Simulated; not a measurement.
**Two runs on Ni**

System: Ni (P-1, 3 atoms in the cell).
Method of run 1: DFT, LDA, plane waves, PAW, spin-polarised.

The structure derives from a Materials Project entry. Text and figures count atoms from 1; the logs count them from 0 in places.

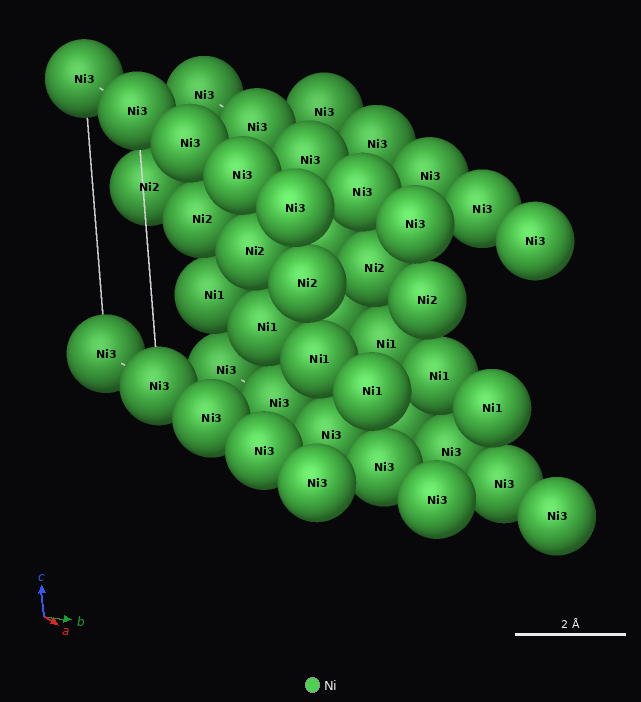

Figure 1. The input geometry (spheres-only view of the reduced cell, repeated 4 × 2 × 1, seen slightly off an axis; atoms are numbered from 1 in the order of the input). An atom can appear more than once, as a periodic image.

## Input, run 1
```yaml
crystal:
  lattice:
    - [6.0315448033, 4.1488e-06, -0.0086277063]
    - [-1.5078820272, 6.067540806, 0.0079923557]
    - [1.3559553621, 1.8210322955, 0.7988096797]
  atoms:
    - { symbol: Ni, position: [0.3333333333, 0.6666666667, 0.0], spin: 0.7 }
    - { symbol: Ni, position: [0.6666666667, 0.3333333333, 0.0], spin: 0.7 }
    - { symbol: Ni, position: [0.0, 0.0, 0.0], spin: 0.7 }
basis:
  ecutwfc: 420
kpoints:
  mp_grid: { grid: [6, 6, 42], shift: [0.5, 0.5, 0.5] }
hamiltonian:
  xc: lda
scf:
  occupations: { method: gaussian, width: 0.1 }
  mixing: { algorithm: msr1, beta: 0.2, ndim: 4 }
output:
  forces: true
  eigenvalues: true
  stress: true
magnetization:
  spin_polarized: true
```

Command:
```bash
dft run input.yaml --threads 8 --pin off --max-ram 28672MiB --backend cpu --events-out ev --progress --plain --runs-dir out
```

Hardware: 8 threads of AMD EPYC (Zen 3), 32 GiB of memory available, shared host.

## Output, shortened to warnings, some set-up lines, iterations and results (run 1)
```
Basis set: ecut = 420 eV, 575 PW (Γ), FFT grids on a1+a2−3a3, −a1+a3, a3
Symmetry: 6 space group operations
k-points: 756 of 1512
Initial density: superposition of atomic densities (chi_scale 0.1, normalization cell)
[...]
SCF iter   1: F=—  HF=-17317.467955 eV  |F-HF|=—  |Δ(HF+E_count)|=         —  Δρ=1.06e-1 (↑3.89e-2 ↓1.06e-1)  dr2=3.43e0  dr2_m=3.13e-1  M=2.331 μB ∫|m|=2.429 μB  β_m=0.20  …
SCF iter   2: F=—  HF=-17316.567957 eV  |F-HF|=—  |Δ(HF+E_count)|=   9.00e-1  Δρ=4.64e-2 (↑9.61e-3 ↓4.64e-2)  dr2=4.62e-1  dr2_m=1.25e-1  M=2.199 μB ∫|m|=2.310 μB  β_m=0.26  …
SCF iter   3: F=—  HF=-17317.714262 eV  |F-HF|=—  |Δ(HF+E_count)|=    1.15e0  Δρ=1.66e-2 (↑1.66e-2 ↓1.06e-2)  dr2=4.28e-2  dr2_m=1.35e-2  M=2.033 μB ∫|m|=2.163 μB  β_m=0.48  …
SCF iter   4: F=—  HF=-17319.370363 eV  |F-HF|=—  |Δ(HF+E_count)|=    1.66e0  Δρ=2.24e-2 (↑1.43e-2 ↓2.24e-2)  dr2=1.96e-1  dr2_m=7.61e-3  M=1.870 μB ∫|m|=2.018 μB  β_m=0.48  …
SCF iter   5: F=—  HF=-17319.984023 eV  |F-HF|=—  |Δ(HF+E_count)|=   6.14e-1  Δρ=6.90e-3 (↑3.62e-3 ↓6.90e-3)  dr2=2.17e-2  dr2_m=1.15e-3  M=1.770 μB ∫|m|=1.924 μB  β_m=0.54  …
SCF iter   6: F=—  HF=-17320.006135 eV  |F-HF|=—  |Δ(HF+E_count)|=   2.21e-2  Δρ=3.77e-3 (↑1.97e-3 ↓3.77e-3)  dr2=6.61e-3  dr2_m=3.97e-4  M=1.763 μB ∫|m|=1.918 μB  β_m=0.76  …
SCF iter   7: F=—  HF=-17320.024885 eV  |F-HF|=—  |Δ(HF+E_count)|=   1.88e-2  Δρ=1.24e-3 (↑5.43e-4 ↓1.24e-3)  dr2=5.72e-4  dr2_m=4.19e-5  M=1.747 μB ∫|m|=1.904 μB  β_m=0.88  …
SCF iter   8: F=—  HF=-17320.025216 eV  |F-HF|=—  |Δ(HF+E_count)|=   3.31e-4  Δρ=8.57e-4 (↑4.61e-4 ↓8.57e-4)  dr2=2.78e-4  dr2_m=1.28e-5  M=1.744 μB ∫|m|=1.901 μB  β_m=0.74  …
SCF iter   9: F=—  HF=-17320.025254 eV  |F-HF|=—  |Δ(HF+E_count)|=   3.73e-5  Δρ=2.74e-4 (↑1.19e-4 ↓2.74e-4)  dr2=2.50e-5  dr2_m=2.01e-6  M=1.744 μB ∫|m|=1.901 μB  β_m=0.87  …
SCF iter  10: F=—  HF=-17320.025264 eV  |F-HF|=—  |Δ(HF+E_count)|=   9.84e-6  Δρ=1.04e-4 (↑5.33e-5 ↓1.04e-4)  dr2=3.75e-6  dr2_m=2.05e-7  M=1.744 μB ∫|m|=1.901 μB  β_m=0.76  …
SCF iter  11: F=—  HF=-17320.025263 eV  |F-HF|=—  |Δ(HF+E_count)|=   5.14e-7  Δρ=6.20e-6 (↑4.60e-6 ↓6.20e-6)  dr2=6.62e-9  dr2_m=4.50e-9  M=1.744 μB ∫|m|=1.901 μB  β_m=0.88  …
SCF iter  12: F=-17320.025263 eV  HF=-17320.025263 eV  |F-HF|=2.94e-9  |Δ(HF+E_count)|=  4.98e-10  Δρ=4.82e-6 (↑1.74e-6 ↓4.82e-6)  dr2=4.64e-9  dr2_m=7.89e-10  M=1.744 μB …
SCF 1 converged in 12 iterations: F = -17320.025263 eV  dr2 = 4.64e-9
SCF converged after 12 iterations
Magnetization: 1.7444 μB (27.8722 up, 26.1278 down)
Absolute magnetization: 1.9032 μB (∫|ρ↑−ρ↓|, with the PAW one-centre terms)
Spin contamination: 0.0098 ħ² per cell (⟨S²⟩ above its minimum at these occupations)
Per-site moments (μB) at R_I (Å): [(0.6061598776104995, 0.9549898811297131), (0.6061598776104997, 0.9549898811297131), (0.6061598776105002, 0.9549898811297131)]
Free energy (F): -17320.025263 eV
Harris-Foulkes:  -17320.025263 eV  (|F-HF|=2.94e-9)
Internal energy: -17320.000867 eV  (E = F + TS)
E sigma→0 (E₀):  -17320.013065 eV
Entropy (-TS):   -0.024396 eV (-8.132 meV/atom)
Fermi energy:    20.342296 eV
--- Per-component energies (eV) ---
  E_band       = -735.230576
  E_kinetic    = 855.909335
  E_local      = -9775.715137  (includes V_loc(G=0)·N_el)
  E_nonlocal   = 1913.615470
  E_hartree    = 4087.475158
  E_xc         = -257.322724
  E_vxc        = -333.180275  (∫ρ·V_xc dr)
  E_paw        = -4686.388058  (= ΣΔE_a)
  E_vpaw       = -1570.819686  (= ΣTr[D̂ρ^β])
  E_aug_tail   = 0.001376  (compensation charges beyond the density's cutoff)
  E_ewald      = -9458.878648
  E_core_change = 1.302361  (= ΣΔE_core)
  E_smearing   = -0.024396  (= −TS)
  E_closure    = 0.000000  (closes the sum)
  Σ components = -17320.025263   (vs F -17320.025263, Δ=0.00e0)
--- Forces (eV/Å), atoms counted from 1 ---
  atom   1  Ni     0.00000000     0.00000000     0.00000000
  atom   2  Ni     0.00000000     0.00000000    -0.00000000
  atom   3  Ni     0.00000000     0.00000000     0.00000000
  max |Σ_I F_I| component: 5.56e-27 eV/Å
--- Stress (GPa, compression-positive) ---
       21.121168       0.769310      -0.081265
        0.769312       5.844396      -0.076631
       -0.081267      -0.076631       0.081423
  P = ⅓ Tr σ = 9.0157 GPa (90.157 kbar)
```

The input of run 2 differs as follows (lines with − go, lines with + come):
```diff
-    - { symbol: Ni, position: [0.3333333333, 0.6666666667, 0.0], spin: 0.7 }
-    - { symbol: Ni, position: [0.6666666667, 0.3333333333, 0.0], spin: 0.7 }
-    - { symbol: Ni, position: [0.0, 0.0, 0.0], spin: 0.7 }
+    - { symbol: Ni, position: [0.3333333333, 0.6666666667, 0.0], spin: 0.66 }
+    - { symbol: Ni, position: [0.6666666667, 0.3333333333, 0.0], spin: 0.66 }
+    - { symbol: Ni, position: [0.0, 0.0, 0.0], spin: 0.66 }
-  mp_grid: { grid: [6, 6, 42], shift: [0.5, 0.5, 0.5] }
+  mp_grid: { grid: [6, 6, 42] }
-  mixing: { algorithm: msr1, beta: 0.2, ndim: 4 }
+  populations: true
```

Predict how the results change.

With the same functional and potentials, run 2 lies 0.32 meV per atom higher (other lines of the input change too). The SCF takes 11 iterations against 12. The irreducible k-points go from 756 to 760.

## Output, shortened to warnings, some set-up lines, iterations and results (run 2)
```
Basis set: ecut = 420 eV, 575 PW (Γ), FFT grids on a1+a2−3a3, −a1+a3, a3
Symmetry: 6 space group operations
k-points: 760 of 1512
Initial density: superposition of atomic densities (chi_scale 0.1, normalization cell)
[...]
SCF iter   1: F=—  HF=-17317.473636 eV  |F-HF|=—  |Δ(HF+E_count)|=         —  Δρ=1.11e-1 (↑3.45e-2 ↓1.11e-1)  dr2=3.43e0  dr2_m=4.12e-1  M=2.317 μB ∫|m|=2.414 μB  β_m=0.30  …
SCF iter   2: F=—  HF=-17316.661548 eV  |F-HF|=—  |Δ(HF+E_count)|=   8.12e-1  Δρ=2.35e-2 (↑2.35e-2 ↓2.33e-2)  dr2=3.81e-2  dr2_m=1.12e-1  M=2.153 μB ∫|m|=2.267 μB  β_m=0.31  …
SCF iter   3: F=—  HF=-17317.918520 eV  |F-HF|=—  |Δ(HF+E_count)|=    1.26e0  Δρ=1.90e-2 (↑1.90e-2 ↓9.40e-3)  dr2=5.25e-2  dr2_m=1.91e-2  M=2.033 μB ∫|m|=2.162 μB  β_m=0.50  …
SCF iter   4: F=—  HF=-17319.497141 eV  |F-HF|=—  |Δ(HF+E_count)|=    1.58e0  Δρ=2.25e-2 (↑1.22e-2 ↓2.25e-2)  dr2=1.84e-1  dr2_m=1.04e-2  M=1.844 μB ∫|m|=1.996 μB  β_m=0.50  …
SCF iter   5: F=—  HF=-17319.832114 eV  |F-HF|=—  |Δ(HF+E_count)|=   3.35e-1  Δρ=3.68e-3 (↑3.60e-3 ↓3.68e-3)  dr2=8.00e-3  dr2_m=4.58e-4  M=1.805 μB ∫|m|=1.958 μB  β_m=0.85  …
SCF iter   6: F=—  HF=-17320.022644 eV  |F-HF|=—  |Δ(HF+E_count)|=   1.91e-1  Δρ=3.17e-3 (↑1.05e-3 ↓3.17e-3)  dr2=3.25e-3  dr2_m=4.28e-4  M=1.722 μB ∫|m|=1.882 μB  β_m=0.86  …
SCF iter   7: F=—  HF=-17320.024135 eV  |F-HF|=—  |Δ(HF+E_count)|=   1.49e-3  Δρ=1.09e-3 (↑3.51e-4 ↓1.09e-3)  dr2=3.60e-4  dr2_m=4.76e-5  M=1.718 μB ∫|m|=1.878 μB  β_m=0.93  …
SCF iter   8: F=—  HF=-17320.024285 eV  |F-HF|=—  |Δ(HF+E_count)|=   1.50e-4  Δρ=2.08e-4 (↑8.16e-5 ↓2.08e-4)  dr2=1.22e-5  dr2_m=1.39e-6  M=1.716 μB ∫|m|=1.876 μB  β_m=0.96  …
SCF iter   9: F=—  HF=-17320.024289 eV  |F-HF|=—  |Δ(HF+E_count)|=   3.85e-6  Δρ=1.08e-4 (↑4.32e-5 ↓1.08e-4)  dr2=3.61e-6  dr2_m=3.37e-7  M=1.716 μB ∫|m|=1.876 μB  β_m=0.96  …
SCF iter  10: F=—  HF=-17320.024288 eV  |F-HF|=—  |Δ(HF+E_count)|=   1.62e-7  Δρ=1.25e-5 (↑3.77e-6 ↓1.25e-5)  dr2=3.75e-8  dr2_m=7.73e-9  M=1.716 μB ∫|m|=1.876 μB  β_m=0.98  …
SCF iter  11: F=-17320.024288 eV  HF=-17320.024288 eV  |F-HF|=1.09e-8  |Δ(HF+E_count)|=   1.05e-8  Δρ=6.56e-6 (↑3.19e-6 ↓6.56e-6)  dr2=1.49e-8  dr2_m=9.13e-10  M=1.716 μB …
SCF 1 converged in 11 iterations: F = -17320.024288 eV  dr2 = 1.49e-8
SCF converged after 11 iterations
Magnetization: 1.7160 μB (27.8580 up, 26.1420 down)
Absolute magnetization: 1.8784 μB (∫|ρ↑−ρ↓|, with the PAW one-centre terms)
Spin contamination: 0.0097 ħ² per cell (⟨S²⟩ above its minimum at these occupations)
Per-site moments (μB) at R_I (Å): [(0.5972459108125079, 0.9549898811297131), (0.5972459108125083, 0.9549898811297131), (0.5972459108125084, 0.9549898811297131)]
Free energy (F): -17320.024288 eV
Harris-Foulkes:  -17320.024288 eV  (|F-HF|=1.09e-8)
Internal energy: -17319.999405 eV  (E = F + TS)
E sigma→0 (E₀):  -17320.011847 eV
Entropy (-TS):   -0.024884 eV (-8.295 meV/atom)
Fermi energy:    20.338712 eV
--- Per-component energies (eV) ---
  E_band       = -735.204845
  E_kinetic    = 855.923330
  E_local      = -9775.757684  (includes V_loc(G=0)·N_el)
  E_nonlocal   = 1913.622995
  E_hartree    = 4087.508463
  E_xc         = -257.322251
  E_vxc        = -333.179636  (∫ρ·V_xc dr)
  E_paw        = -4686.399347  (= ΣΔE_a)
  E_vpaw       = -1570.847636  (= ΣTr[D̂ρ^β])
  E_aug_tail   = 0.001376  (compensation charges beyond the density's cutoff)
  E_ewald      = -9458.878648
  E_core_change = 1.302361  (= ΣΔE_core)
  E_smearing   = -0.024884  (= −TS)
  E_closure    = -0.000000  (closes the sum)
  Σ components = -17320.024288   (vs F -17320.024288, Δ=0.00e0)
--- Forces (eV/Å), atoms counted from 1 ---
  atom   1  Ni     0.00000000     0.00000000     0.00000000
  atom   2  Ni    -0.00000000     0.00000000    -0.00000000
  atom   3  Ni     0.00000000     0.00000000     0.00000000
  max |Σ_I F_I| component: 2.47e-27 eV/Å
--- Stress (GPa, compression-positive) ---
       21.035988       0.836418      -0.024425
        0.836418       5.860705       0.011468
       -0.024423       0.011468      -0.000762
  P = ⅓ Tr σ = 8.9653 GPa (89.653 kbar)
--- Löwdin populations: 3 sites ---
  site symbol       q [e]    m [muB]
     0     Ni     17.7833     0.5921
     1     Ni     17.7833     0.5921
     2     Ni     17.7833     0.5921
  spilling = 0.012037 (of n_electrons = 54.000000)
```

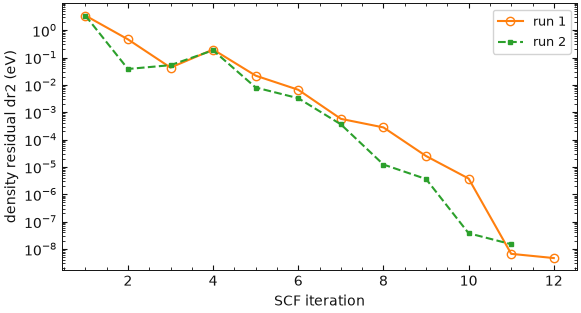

Figure 2. Convergence of the two runs: density residual dr2 against the SCF iteration. Run 1 takes 12 iterations in all, and run 2 takes 11.

## The two runs side by side

```csv
quantity,run 1,run 2
outcome,converged,converged
free energy per atom (eV),−5773.3418,−5773.3414
"energy per atom, smearing taken to zero (eV)",−5773.3377,−5773.3373
gap on the mesh (eV),0.00,0.00
net moment of the cell (μB),1.74,1.72
absolute moment of the cell (μB),1.90,1.88
pressure (GPa),9.02,8.97
largest force (eV/Å),0.000,0.000
SCF iterations,12,11
irreducible k-points,756,760
plane waves at Γ,575,575
wall time (shared host),22 s,23 s
```
